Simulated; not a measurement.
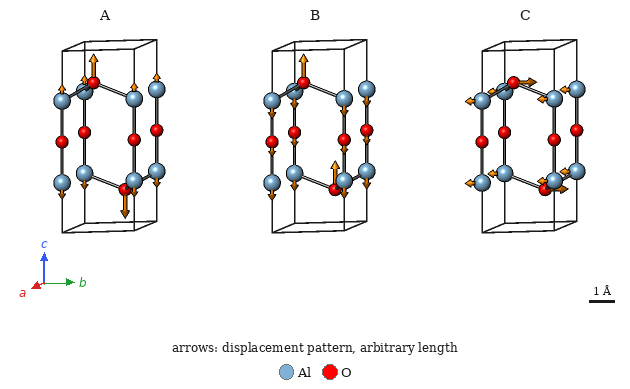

Modes of solid Al$_{2}$O$_{3}$, space group P-3m1 (No. 164), at the zone centre (one member of each degenerate set). The orange arrows are the displacements of the atoms (eigenvector over the root of the mass), of arbitrary overall length and sign. The picture is a ball-and-stick view of the cell of the calculation, seen slightly off an axis.

Computed with DFT LDA, scalar-relativistic, plane waves, PAW.

Frequencies are those without the non-analytic (LO–TO) term.

### Which are infrared-active and which Raman-active?

A is A₁g, Raman-active by symmetry (384 cm⁻¹). B is A₂u, infrared-active by symmetry (497 cm⁻¹). C is E_u, infrared-active by symmetry (633 cm⁻¹). The crystal has a centre of inversion, so no mode is both.

Limits of the set-up: without a dispersion correction the spacing of layers or molecules that only dispersion holds together is unreliable.

Cost: the LDA phonon run behind this took 31 s (wall time) on 2 threads of virtual AMD Turin (Zen 5), with a peak memory of 0.51 GiB. The host was shared with other jobs. The program was a development build.
